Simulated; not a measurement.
Ga$_{2}$SeS: band-structure calculation (part 2 of 2)

Ga$_{2}$SeS (P-3m1, 8 atoms in the cell); DFT, r2SCAN+rVV10, plane waves, PAW, no spin polarisation; cutoff 500 eV, 12×12×2 k-mesh, Fermi–Dirac smearing of 0.03 eV. The structure derives from a Materials Project entry. The geometry comes from this level: r2scan-rvv10.

Geometry of the input (Å; fractional positions):
```
3.6686  0.0000  0.0000
-1.8343  3.1771  0.0000
0.0000  0.0000  15.8382
Ga 0.3333  0.6667  0.3193
Ga 0.6667  0.3333  0.6807
Ga 0.6667  0.3333  0.8344
Ga 0.3333  0.6667  0.1656
Se 0.6667  0.3333  0.3948
Se 0.3333  0.6667  0.6052
S  0.3333  0.6667  0.8993
S  0.6667  0.3333  0.1007
```

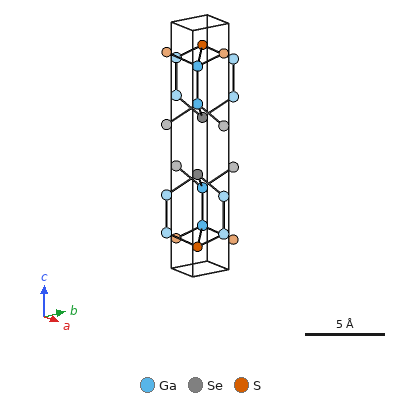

**Figure 1.** The structure as given in the input (ball-and-stick view of the cell of the calculation, seen slightly off an axis; neighbours outside the cell are drawn fainter).

What the program printed, continued
```
  k-point 1: bands = ["-41.7318", "-41.7318", "-41.7318", "-41.7318", "-41.7012", "-41.7012", "-41.7010", "-41.7010", "-41.6884", "-41.6883", "-8.9929", "-8.9876", "-8.8758", "-8.8758", "-8.8757", "-8.8757", "-8.7776", "-8.7776", "-8.7776", "-8.7776", "-8.6539", "-8.6539", "-8.6539", "-8.6539", "-8.6151", "-8.6146", "-8.5145", "-8.5145", "-8.5144", "-8.5144", "-8.1746", "-8.1542", "-7.8105", "-7.7814", "-0.4770", "-0.4520", "2.3939", "2.3961", "4.5411", "4.5411", "4.6392", "4.6392", "5.5551", "5.5551", "5.6546", "5.6546", "5.8270", "5.8410", "8.6649", "8.8248", "9.6983", "9.8404", "11.1746", "11.1746"]
  k-point 2: bands = ["-41.7318", "-41.7318", "-41.7318", "-41.7317", "-41.7012", "-41.7012", "-41.7011", "-41.7010", "-41.6884", "-41.6883", "-9.0068", "-8.9992", "-8.8894", "-8.8879", "-8.8726", "-8.8724", "-8.7855", "-8.7841", "-8.7771", "-8.7771", "-8.7126", "-8.7011", "-8.6502", "-8.6501", "-8.5832", "-8.5744", "-8.5149", "-8.5149", "-8.5087", "-8.5077", "-8.1223", "-7.9623", "-7.8215", "-7.6506", "-0.5835", "-0.2009", "1.9325", "2.9128", "4.0687", "4.1776", "4.4322", "4.5402", "4.8825", "5.0600", "5.3986", "5.4204", "5.5323", "6.5133", "8.8199", "9.2800", "10.1784", "10.2290", "10.8570", "11.0255"]
  k-point 37: bands = ["-41.7312", "-41.7312", "-41.7310", "-41.7310", "-41.7014", "-41.7013", "-41.7013", "-41.7013", "-41.6877", "-41.6877", "-9.1655", "-9.1655", "-8.9456", "-8.9456", "-8.8968", "-8.8968", "-8.8548", "-8.8544", "-8.7767", "-8.7765", "-8.7697", "-8.7697", "-8.6087", "-8.6087", "-8.5455", "-8.5453", "-8.5405", "-8.5405", "-8.4078", "-8.4078", "-6.2447", "-6.2447", "-6.0917", "-6.0917", "-1.0233", "-1.0233", "0.0062", "0.0062", "1.4273", "1.5609", "2.0229", "2.1544", "3.5005", "3.5005", "3.9678", "3.9678", "4.5569", "4.5569", "8.6277", "8.6989", "9.8667", "9.8667", "11.2478", "11.2478"]
```

File bands.tsv
```
# k_distance	band_0	band_1	band_2	band_3	band_4	band_5	band_6	band_7	band_8	band_9	band_10	band_11	band_12	band_13	band_14	band_15	band_16	band_17	band_18	band_19	band_20	band_21	band_22	band_23	band_24	band_25	band_26	band_27	band_28	band_29	band_30	band_31	band_32	band_33	band_34	band_35	band_36	band_37	band_38	band_39	band_40	band_41	band_42	band_43	band_44	band_45	band_46	band_47	band_48	band_49	band_50	band_51	band_52	band_53
# fermi_ev = 7.399925
# lock_threshold_ev = 1e-6
# [0, 0, 0] at k_distance = 0.000000
# [0.5, 0, 0] at k_distance = 0.988819
# [0.3333333333, 0.3333333333, 0] at k_distance = 1.559714
# [0, 0, 0.5] at k_distance = 2.718606
# [0.5, 0, 0.5] at k_distance = 3.707425
# [0.3333333333, 0.3333333333, 0.5] at k_distance = 4.278321
# levels_relative_to = fermi_ev
# free_energy_ev = -27926.239466
# largest_residual_norms_ev = 8.876e-4 9.605e-4 9.921e-4 1.048e-3 9.271e-4 9.859e-4 9.477e-4 8.787e-4 8.481e-4 1.058e-3 5.598e-4 4.081e-4 2.343e-4 2.882e-4 2.192e-4 2.567e-4 2.760e-4 2.375e-4 2.356e-4 1.529e-3 2.361e-4 1.515e-3 1.345e-3 1.483e-3 1.237e-3 1.359e-3 1.196e-3 1.456e-3 1.393e-3 1.561e-3 5.047e-4 6.844e-4 5.296e-4 5.435e-4 2.906e-4 1.037e-3 9.625e-4 1.329e-3 9.491e-4 1.766e-3 1.104e-3 1.259e-3 1.187e-3 1.191e-3 8.804e-4 9.401e-4 8.329e-4 1.216e-3 7.068e-4 6.948e-4 7.861e-4 1.333e-3 1.370e-3 2.138e-3
0.000000	-49.131761	-49.131761	-49.131744	-49.131744	-49.101088	-49.101088	-49.100965	-49.100965	-49.088362	-49.088268	-16.392914	-16.387404	-16.275741	-16.275741	-16.275586	-16.275586	-16.177539	-16.177539	-16.177524	-16.177524	-16.053821	-16.053821	-16.053771	-16.053771	-16.025035	-16.002809	-15.914377	-15.914377	-15.914329	-15.914329	-15.630192	-15.462625	-15.300234	-15.128864	-8.043629	-7.637654	-5.517524	-4.397637	-2.859077	-2.859077	-2.760394	-2.760394	-2.294668	-1.845364	-1.845364	-1.744815	-1.744815	-0.841008	0.949222	1.533651	2.390066	2.415114	3.752374	3.752374
0.988819	-49.131705	-49.131685	-49.130511	-49.130506	-49.101439	-49.101360	-49.101175	-49.101017	-49.087673	-49.087639	-16.567284	-16.562588	-16.345810	-16.341219	-16.298727	-16.297975	-16.241618	-16.241336	-16.190381	-16.190333	-16.155053	-16.155024	-15.999408	-15.999317	-15.968861	-15.968769	-15.919205	-15.919090	-15.811320	-15.811264	-13.929205	-13.852199	-13.765750	-13.687746	-8.659705	-8.568241	-7.721965	-7.603354	-5.042126	-4.527608	-4.113204	-3.964461	-3.721574	-3.305132	-3.245969	-3.147832	-3.124634	-2.654072	0.868905	0.951414	1.397965	1.719786	3.298022	3.321738
1.559714	-49.131098	-49.131098	-49.130946	-49.130927	-49.101370	-49.101270	-49.101270	-49.101192	-49.087581	-49.087581	-16.565457	-16.565457	-16.345542	-16.345542	-16.296771	-16.296771	-16.254731	-16.254328	-16.176598	-16.176450	-16.169643	-16.169643	-16.008694	-16.008609	-15.945490	-15.945184	-15.940410	-15.940410	-15.807685	-15.807685	-13.644578	-13.644578	-13.491645	-13.491645	-8.423513	-8.423513	-7.392774	-7.392774	-5.988476	-5.806418	-5.425931	-5.212915	-3.971679	-3.971679	-3.186996	-3.186996	-3.026501	-3.026501	1.031092	1.563380	2.587290	2.587290	3.671713	3.671713
2.718606	-49.131762	-49.131762	-49.131744	-49.131744	-49.101088	-49.101088	-49.100965	-49.100965	-49.088362	-49.088268	-16.392848	-16.387481	-16.275753	-16.275753	-16.275597	-16.275597	-16.177543	-16.177543	-16.177541	-16.177541	-16.053820	-16.053820	-16.053792	-16.053792	-16.014981	-16.014530	-15.914377	-15.914377	-15.914355	-15.914355	-15.574534	-15.554115	-15.210417	-15.181325	-7.876960	-7.851880	-5.006035	-5.003856	-2.858866	-2.858866	-2.760683	-2.760683	-1.844835	-1.844835	-1.745286	-1.745286	-1.572901	-1.558902	1.265005	1.424897	2.298385	2.440467	3.774692	3.774692
3.707425	-49.131705	-49.131685	-49.130511	-49.130506	-49.101439	-49.101360	-49.101175	-49.101017	-49.087674	-49.087639	-16.567189	-16.562678	-16.345606	-16.341434	-16.298660	-16.298024	-16.241598	-16.241347	-16.190772	-16.189934	-16.155040	-16.155035	-15.999384	-15.999343	-15.968912	-15.968711	-15.919170	-15.919129	-15.811381	-15.811214	-13.918953	-13.874865	-13.740392	-13.700687	-8.631039	-8.601735	-7.674737	-7.646714	-4.854751	-4.817390	-4.111183	-3.967812	-3.466668	-3.388681	-3.298810	-3.152907	-2.915451	-2.893823	0.993495	1.113917	1.305939	1.494362	3.102928	3.457799
4.278321	-49.131098	-49.131098	-49.130946	-49.130927	-49.101370	-49.101270	-49.101270	-49.101192	-49.087582	-49.087582	-16.565459	-16.565459	-16.345554	-16.345554	-16.296766	-16.296766	-16.254702	-16.254367	-16.176585	-16.176472	-16.169643	-16.169643	-16.008661	-16.008642	-15.945411	-15.945253	-15.940409	-15.940409	-15.807699	-15.807699	-13.644577	-13.644577	-13.491646	-13.491646	-8.423236	-8.423236	-7.393724	-7.393724	-5.972667	-5.839050	-5.377015	-5.245488	-3.899393	-3.899393	-3.432141	-3.432141	-2.842978	-2.842978	1.227817	1.298992	2.466825	2.466825	3.847857	3.847857
```

File rho_z.tsv
```
# z_ang	rho[e/angstrom^3]
# format = dft-planar-average/11
# lattice	3.668616265	0.000000000	0.000000000
# lattice	-1.834308133	3.177114882	0.000000000
# lattice	0.000000000	0.000000000	15.838207089
# sites	8
# site	31	0.000000000	2.118076588	5.056805896
# site	31	1.834308133	1.059038294	10.781401192
# site	31	1.834308133	1.059038294	13.215530150
# site	31	0.000000000	2.118076588	2.622676939
# site	34	1.834308133	1.059038294	6.253291839
# site	34	0.000000000	2.118076588	9.584915249
# site	16	0.000000000	2.118076588	14.244064134
# site	16	1.834308133	1.059038294	1.594142955
0.000000	3.209653e-2
0.117320	3.422892e-2
0.234640	4.085226e-2
0.351960	5.266344e-2
0.469280	7.074617e-2
0.586600	9.643231e-2
0.703920	1.307336e-1
0.821240	1.730177e-1
0.938560	2.196807e-1
1.055880	2.643211e-1
1.173201	3.003686e-1
1.290521	3.249959e-1
1.407841	3.414128e-1
1.525161	3.567880e-1
1.642481	3.773744e-1
1.759801	4.045940e-1
1.877121	4.356840e-1
1.994441	4.718692e-1
2.111761	5.345823e-1
2.229081	6.785140e-1
2.346401	9.602392e-1
2.463721	1.333036e0
2.581041	1.582408e0
2.698361	1.496662e0
2.815681	1.120429e0
2.933001	6.991905e-1
3.050321	4.075865e-1
3.167641	2.553307e-1
3.284961	1.836655e-1
3.402282	1.475611e-1
3.519602	1.274453e-1
3.636922	1.162578e-1
3.754242	1.109570e-1
3.871562	1.100974e-1
3.988882	1.134200e-1
4.106202	1.217353e-1
4.223522	1.371921e-1
4.340842	1.642671e-1
4.458162	2.151102e-1
4.575482	3.216539e-1
4.692802	5.413539e-1
4.810122	9.102231e-1
4.927442	1.333537e0
5.044762	1.568881e0
5.162082	1.450331e0
5.279402	1.092936e0
5.396722	7.482834e-1
5.514042	5.540475e-1
5.631363	5.096485e-1
5.748683	5.857513e-1
5.866003	7.862856e-1
5.983323	1.113593e0
6.100643	1.482901e0
6.217963	1.704474e0
6.335283	1.624503e0
6.452603	1.287282e0
6.569923	8.843617e-1
6.687243	5.675080e-1
6.804563	3.690729e-1
6.921883	2.547591e-1
7.039203	1.867612e-1
7.156523	1.408096e-1
7.273843	1.052381e-1
7.391163	7.801549e-2
7.508483	5.838321e-2
7.625803	4.488892e-2
7.743123	3.657910e-2
7.860444	3.259548e-2
7.977764	3.259548e-2
8.095084	3.657910e-2
8.212404	4.488892e-2
8.329724	5.838321e-2
8.447044	7.801549e-2
8.564364	1.052381e-1
8.681684	1.408096e-1
8.799004	1.867612e-1
8.916324	2.547591e-1
9.033644	3.690729e-1
9.150964	5.675080e-1
9.268284	8.843617e-1
9.385604	1.287282e0
9.502924	1.624503e0
9.620244	1.704474e0
9.737564	1.482901e0
9.854884	1.113593e0
9.972204	7.862856e-1
10.089525	5.857513e-1
10.206845	5.096485e-1
10.324165	5.540475e-1
10.441485	7.482834e-1
10.558805	1.092936e0
10.676125	1.450331e0
10.793445	1.568881e0
10.910765	1.333537e0
11.028085	9.102231e-1
11.145405	5.413539e-1
11.262725	3.216539e-1
11.380045	2.151102e-1
11.497365	1.642671e-1
11.614685	1.371921e-1
11.732005	1.217353e-1
11.849325	1.134200e-1
11.966645	1.100974e-1
12.083965	1.109570e-1
12.201285	1.162578e-1
12.318606	1.274453e-1
12.435926	1.475611e-1
12.553246	1.836655e-1
12.670566	2.553307e-1
12.787886	4.075865e-1
12.905206	6.991905e-1
13.022526	1.120429e0
13.139846	1.496662e0
13.257166	1.582408e0
13.374486	1.333036e0
13.491806	9.602392e-1
13.609126	6.785140e-1
13.726446	5.345823e-1
13.843766	4.718692e-1
13.961086	4.356840e-1
14.078406	4.045940e-1
14.195726	3.773744e-1
14.313046	3.567880e-1
14.430366	3.414128e-1
14.547687	3.249959e-1
14.665007	3.003686e-1
14.782327	2.643211e-1
14.899647	2.196807e-1
15.016967	1.730177e-1
15.134287	1.307336e-1
15.251607	9.643231e-2
15.368927	7.074617e-2
15.486247	5.266344e-2
15.603567	4.085226e-2
15.720887	3.422892e-2
```

Results in brief

| quantity | value |
| --- | --- |
| outcome | converged |
| space group (tolerance 0.01 Å) | P-3m1 (164) |
| electrons treated | 96 |
| free energy | −27926.2395 eV |
| Fermi energy | 7.400 eV |
| gap on the k-point mesh | 1.71 eV |
| pressure | −0.02 GPa |
| largest force (length of the vector) | 0.006 eV/Å |
| hardware | 4 threads of AMD EPYC (Zen 5), 24 GiB of memory available, shared host |
| wall time | 7 s (CPU time 26 s) |
| peak memory | 1.4 GiB |
